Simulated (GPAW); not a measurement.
System: antifluorite-type Na2S, space group Fm-3m (No. 225), 3 atoms in the primitive cell.

Space group Fm-3m (No. 225). a = 6.547 Å, b = 6.547 Å, c = 6.547 Å, α = 90.00°, β = 90.00°, γ = 90.00°
```json
{"atom": "S", "site": "4a", "symmetry": "m-3m", "x": "0.0000", "y": "0.0000", "z": "0.0000"}
{"atom": "Na", "site": "8c", "symmetry": "-43m", "x": "0.2500", "y": "0.2500", "z": "0.7500"}
```

GPAW 26.7.0; r2SCAN, GPAW PAW data sets (gpaw-data 1.2.1), no spin polarisation, no spin-orbit coupling, 7×7×7 k mesh, 800 eV cutoff.

What does the calculation give for the electronic structure? The path is Γ–X–W–K–Γ–L–U–W–L–K|U–X.

The bands leave a gap. The gap along this path is 3.02 eV and direct: both edges lie at Γ. Three bands meet at the valence-band top at Γ: it is triply degenerate (spin aside). The top valence band spans 0.6 eV and the lowest conduction band 2.9 eV. The direct gaps are 5.26 eV at U, 5.73 eV at W and 3.02 eV at Γ.

The PAW data sets were made with another functional. LDA, GGA and most meta-GGA functionals understate gaps.

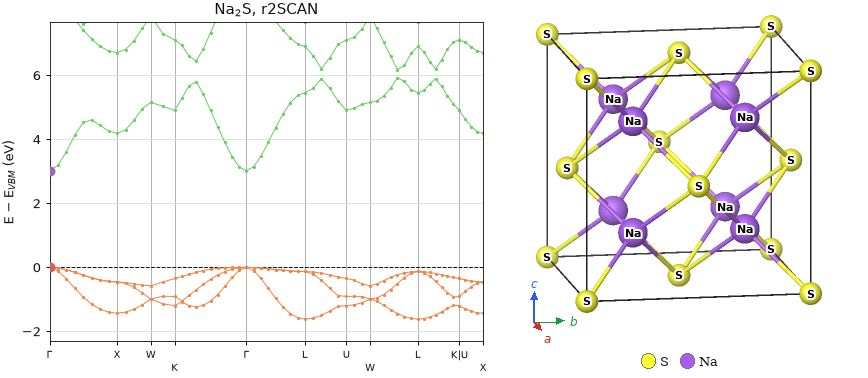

Band structure, beside the structure. Energies are counted from the top of the valence band. The path has few k points, so lines between them are rough.

Cost: the r2SCAN band structure behind this (3 atoms in its input) needed 4 min of wall time on one thread of Arm Neoverse V1. The host was shared with other jobs, which can slow a run.
